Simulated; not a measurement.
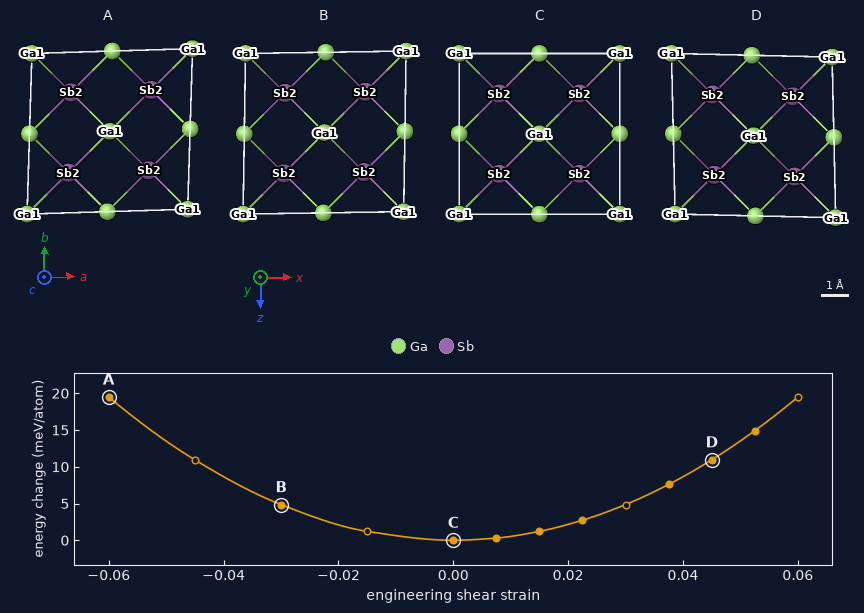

Energy scan for a crystal of GaSb (F-43m), in which the cell is strained in shear in the xz plane, with the atoms kept at their fractional coordinates. x, y and z are the Cartesian axes of the input. The lettered frames are marked on the plot. Hollow markers are points alike by symmetry, not computed again. A ball-and-stick model of the conventional cell (4 times the calculation's cell), seen along the c axis. Lengths and directions refer to the drawn axes.

All numbers below come from an electronic-structure code, DFT PBE, scalar-relativistic, plane waves, PAW. Settings: plane-wave cutoff 420 eV; k-point mesh 14 × 14 × 14; occupations gaussian; smearing width 0.15 eV; no spin polarisation. Energies (free energies at the smearing named) are counted from the cell as listed in its source, which wasn't relaxed.

Describe the profile.

Answer. The lowest computed point lies at the strain 0.00 (0.0 meV/atom). At the ends of the scan the energy is 19.5 meV/atom (−0.06) and 19.5 meV/atom (0.06). The unrelaxed reference is under a pressure of 2.3 GPa. The distortion takes the space group from F-43m to Imm2. At the strain −0.06 the cell of the drawing goes a 6.118 → 6.121 Å, b 6.118 → 6.121 Å, γ 90.0° → 86.6°.

Time and hardware: 9 of the runs behind this (PBE single point; inputs of 2 atoms) took 10 to 16 s of wall time each (median 12 s), on one thread of AMD EPYC 9R45 (Zen 5) or Arm Neoverse V1. Launch command: `dft run input.yaml --threads 1 --pin off --max-ram 2560MiB --backend cpu --events-out ev --progress --plain --runs-dir out`. The hosts were shared, so the times are rough. The program was a development build.
